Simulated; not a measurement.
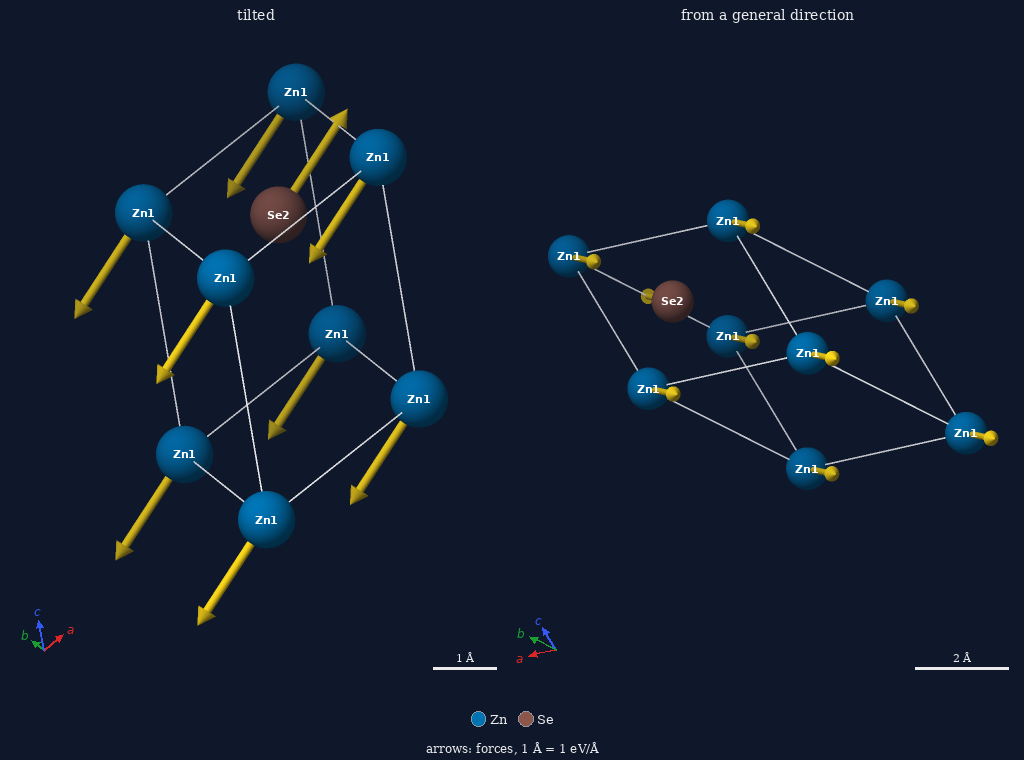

The image is a spheres-only drawing of a crystal, viewed slightly off an axis and from a general direction. Atoms at the boundary of the simulation cell (the box) are drawn once for each face, edge or corner they touch. The arrows are the computed forces on the atoms.

System: ZnSe. Level of theory and settings: unnamed code, DFT PBE, scalar-relativistic, plane waves, PAW, 420 eV cutoff, an 8×8×8 grid in reciprocal space, Gaussian smearing of 0.05 eV, no spin polarisation.

Judging by the arrows, is the geometry relaxed?

No. The atoms still feel forces of up to about 1.6 eV/Å, far above a usual threshold of 0.01 to 0.03 eV/Å.

Which atom has the biggest force on it?

Zn1 and Se2, about 1.6 eV/Å.

The model was built from a structure as deposited in the Crystallography Open Database. The cell was then strained or its atoms displaced on purpose. The program was used for an electronic-structure calculation on it.

Timing: the PBE single point behind this (2 atoms in its input) needed 3.9 s (wall time) on one thread of Intel Xeon Platinum 8488C (Sapphire Rapids), with a peak memory of 0.44 GiB. The host was shared, and the program was a development build.
